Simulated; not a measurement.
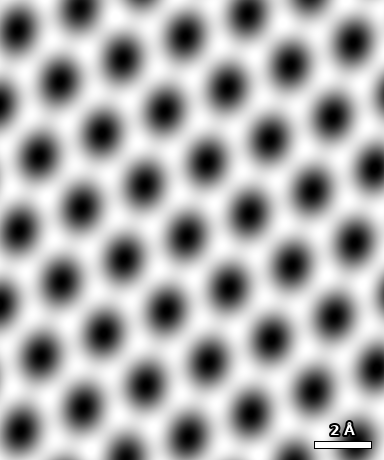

HRTEM-like image of Pt (Fm-3m, No. 225). Simulated in the weak-phase-object approximation with neutral-atom potentials: 300 kV, Cs = 0.50 mm, defocus −376 Å (negative is underfocus), defocus spread 30 Å, aperture 0.61 1/Å. Atomic positions: coordinates from a relaxation with the program, DFT PBE, scalar-relativistic, plane waves, PAW.

```cif
data_structure
_symmetry_space_group_name_H-M 'P 1'
_symmetry_Int_Tables_number 1
_cell_length_a 3.9700
_cell_length_b 3.9700
_cell_length_c 3.9700
_cell_angle_alpha 90.000
_cell_angle_beta 90.000
_cell_angle_gamma 90.000
_cell_volume 62.57
loop_
_atom_site_label
_atom_site_type_symbol
_atom_site_fract_x
_atom_site_fract_y
_atom_site_fract_z
_atom_site_occupancy
Pt1 Pt 0.00000 0.00000 0.00000 1
Pt2 Pt 0.00000 0.50000 0.50000 1
Pt3 Pt 0.50000 0.00000 0.50000 1
Pt4 Pt 0.50000 0.50000 0.00000 1
```

Q: Along which zone axis is the crystal seen: [001], [110], [210] or [221]? (Directions equivalent by symmetry count as one.)

A: [110]. The projected cells are 1.99 × 1.99 Å, 90° for [001]; 2.43 × 2.43 Å, 109° for [110]; 0.89 × 1.99 Å, 90° for [210]; 0.94 × 1.48 Å, 108° for [221], and the image repeats as the [110] one does.

Run time: the PBE cell relaxation behind this took 12 s (wall time) on one thread (processor not recorded). The program was a development build.
